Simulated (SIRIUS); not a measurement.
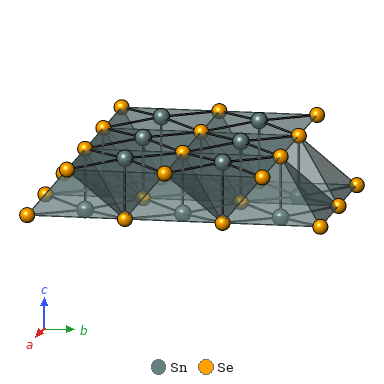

System: SnSe, space group P4/nmm (No. 129). The picture shows the slab (repeated in the plane, vacuum cut away).

Starting cell:
```
Sn Se
1.0
     4.28533    0.00000    0.00000
     0.00000    4.28533    0.00000
     0.00000    0.00000   10.99069
Sn Se
2 2
Direct
  0.00000 0.50000 0.62777
  0.50000 0.00000 0.37223
  0.00000 0.50000 0.38396
  0.50000 0.00000 0.61604
```

How it was computed, with SIRIUS 7.12.0: all-electron LAPW DFT, no spin polarisation; energies at scaled volumes of the given cell, shape and fractions fixed, counted from the fit's minimum, third-order Birch-Murnaghan fit. Level: PBEsol.

- k mesh: 6×6×3
- occupations: Fermi–Dirac
- smearing width: 0.05 eV
- potentials: all electron FP LAPW
- program settings: basis apw+lo standard, gk cutoff 3.56 1/bohr, pw cutoff 20 1/bohr

What does the calculation give for the energy against volume? The volume takes the values 47.43, 48.44, 49.45, 50.46, 51.47, 52.48, 53.49 Å³/atom.

A third-order Birch–Murnaghan fit gives V0 = 49.17 Å³/atom, B0 = 28.7 GPa and B′ = 4.6. The energy is 5.88 meV/atom at volume 47.43 Å³/atom and 29.05 meV/atom at 53.49 Å³/atom; the lowest computed point is at volume 49.45 Å³/atom (0.14 meV/atom), in a single well.

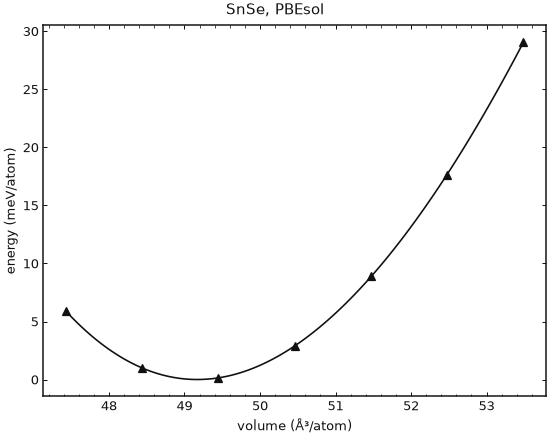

Note: the atomic fractions, and in a volume scan the shape, are frozen while scaling, which makes layered, chain and framework solids too stiff.

Time and hardware: the PBEsol equation of state behind this (4 atoms in its input) took 35 min of wall time on 2 threads of Arm Neoverse V2. The host was shared with other jobs, which can slow a run.
